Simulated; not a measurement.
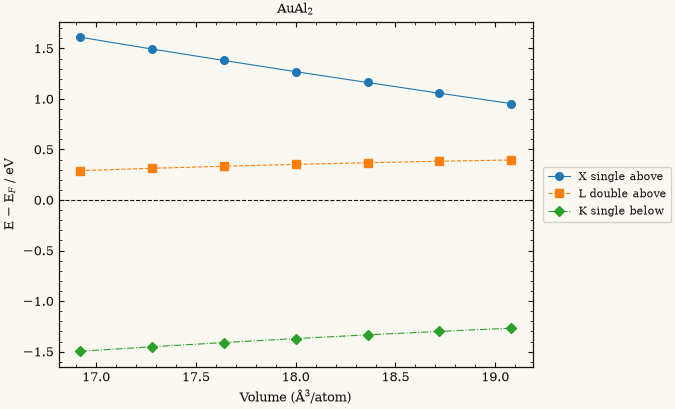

Levels at named k points against volume, from the Fermi level of each run. Each is named by its point, its degeneracy (spin aside) and its side of the Fermi level at the middle volume, where it is the nearest level on that side.

System: fluorite-type AuAl2, space group Fm-3m (No. 225), 3 atoms in the primitive cell. The cell is scaled at fixed shape and fractional positions; at the middle volume, cubic a = 6.000 Å. Level of theory: PBE, built-in PAW, no spin polarisation, no spin-orbit coupling, 8×8×8 k mesh, 420 eV cutoff, Fermi-Dirac smearing of 0.05 eV.

Q: How does each level move against the Fermi level from 16.92 Å³/atom to 19.08 Å³/atom?

A: X single above goes from +1.61 to +0.95 eV, L double above goes from +0.29 to +0.40 eV and K single below goes from −1.50 to −1.27 eV.

Q: Does any of these levels cross the Fermi level?

A: No: each stays on its side over the whole range; the nearest approach is 0.29 eV.

```
       volume  X single above (eV)  L double above (eV)  K single below (eV)
16.92 Å³/atom                 1.61                 0.29                −1.50
17.28 Å³/atom                 1.49                 0.31                −1.45
17.64 Å³/atom                 1.38                 0.33                −1.41
18.00 Å³/atom                 1.27                 0.35                −1.37
18.36 Å³/atom                 1.16                 0.37                −1.33
18.72 Å³/atom                 1.06                 0.38                −1.30
19.08 Å³/atom                 0.95                 0.40                −1.27
```

Spin-orbit coupling is left out, which matters for Au. The Fermi level is that of this mesh and smearing.

Wall times: PBE single point (6 runs, 3 atoms), 0.83 to 1.1 s each; PBE phonon run, 6.4 s. They ran on 2 threads of Arm Neoverse V2. Launch command: `dft run input.yaml --threads 2 --pin off --max-ram 5632MiB --backend cpu --events-out ev --progress --plain --runs-dir out`. This isn't a like-for-like benchmark. The hosts were shared with other jobs. The program was a development build.
